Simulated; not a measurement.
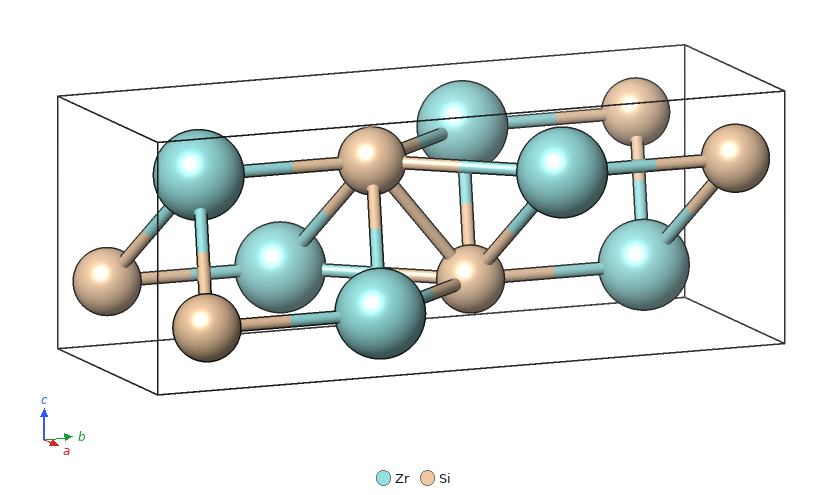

Shown here is a ball-and-stick view of the crystal, taken slightly off an axis. Thin lines show the conventional unit cell, with boundary atoms drawn in all their periodic places. Cell: a = 3.77 Å, b = 9.96 Å, c = 3.77 Å, α = 90.00°, β = 90.00°, γ = 90.00°.

It goes back to a structure as deposited in the Crystallography Open Database. Earlier steps of the study may have refined or changed the cell and positions. A calculation with the program used it as input.

> Describe the arrangement of the atoms.

The solid is ZrSi. It belongs to space group Cmcm (No. 63) and has a base-centred orthorhombic lattice. Atoms per cell: 8 (4 Zr, 4 Si). Every Zr atom has seven Si at about 2.7 to 2.9 Å as neighbours. The Si atoms are each bonded to seven Zr and two Si (about 2.7 to 2.9 Å to Zr, 2.5 Å to Si). Some metal-metal contacts may not be counted. The bonds build a three-dimensional framework.

Calculation details: DFT LDA, scalar-relativistic, plane waves, PAW; a kinetic-energy cutoff of 420 eV, k-points about 0.15 Å⁻¹ apart, Gaussian smearing of 0.1 eV, no spin polarisation.

> What is the band gap, if any?

No gap: in this calculation bands cross the Fermi level.

> How are the electrons shared out in a Bader analysis?

Zr +1.11 e; Si -1.11 e.

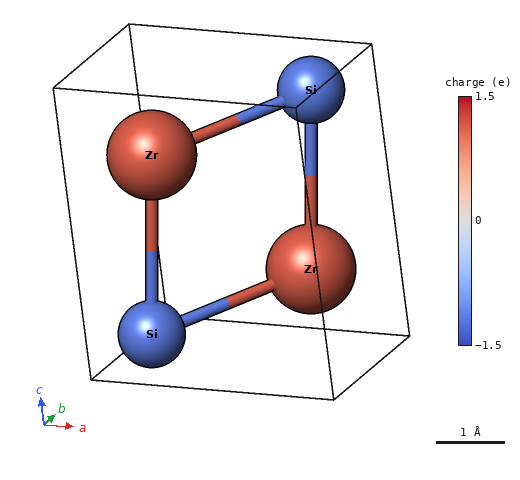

The atoms coloured by those charges. The run's cell of 4 atoms is drawn in a reduced setting, so axes and origin can differ from the first picture.

> Is this an equilibrium geometry for the method given?

No. The largest force is 0.04 eV/Å. The pressure is -6.7 GPa, so the cell would contract.

Time and hardware: the LDA single point behind this (4 atoms in its input) took 2.2 min (wall time) on one thread of Intel Xeon Platinum 8259CL (Skylake/Cascade Lake), with a peak memory of 1.2 GiB. The command was `dft run input.yaml --threads 1 --pin off --max-ram 2560MiB --backend cpu --events-out ev --progress --plain --runs-dir out`. The host was shared, and the program was a development build.
